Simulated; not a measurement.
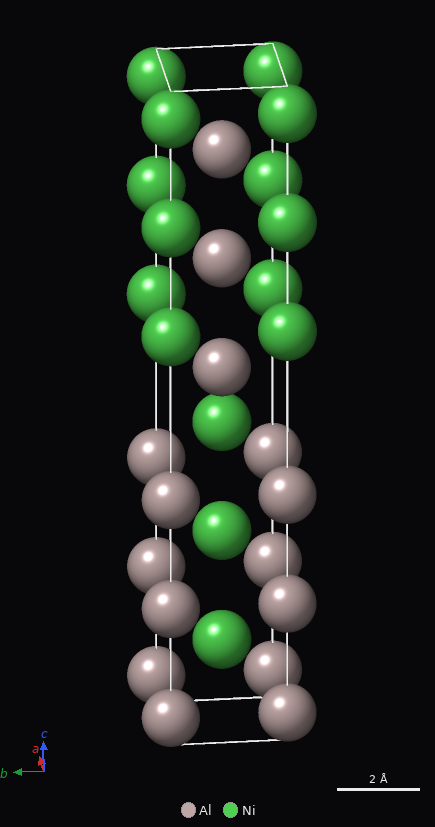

Spheres-only drawing of the structure, looking from a general direction. Lines trace the edges of the drawn cell (a repeat of the simulation cell).

AlNi, a = 2.86 Å, b = 2.87 Å, c = 17.15 Å, α = 90.00°, β = 90.00°, γ = 90.00°.

The calculation used an electronic-structure code, DFT PBEsol, scalar-relativistic, plane waves, PAW, with a 420 eV plane-wave basis, k-points about 0.11 Å⁻¹ apart, Gaussian smearing of 0.15 eV, no spin polarisation (a spin-restricted run, not always the ground state).

**Does it come out as a metal, or with a gap?**

No gap: in this calculation bands cross the Fermi level.

**How far is the cell from zero pressure?**

The computed pressure is 38.3 GPa (compressed: it would expand). The stress isn't hydrostatic: its largest component is 60.7 GPa in size.

It goes back to a structure listed in the Materials Project. The cell was then strained or its atoms displaced on purpose. The program was used for an electronic-structure calculation on it.

At this level of theory the run's own cell isn't at rest (compressed, at 38 GPa and forces up to 35.4 eV/Å), so its distances can differ from those at equilibrium, the more so the softer the solid.

Cost: the PBEsol single point behind this (6 atoms in its input) needed 2.5 min (wall time) on 2 threads of Intel Xeon Platinum 8488C (Sapphire Rapids), with a peak memory of 2.6 GiB. Launch command: `dft run input.yaml --threads 2 --pin off --max-ram 5120MiB --backend cpu --events-out ev --progress --plain --runs-dir out`. The host was shared with other jobs. The program was a development build.
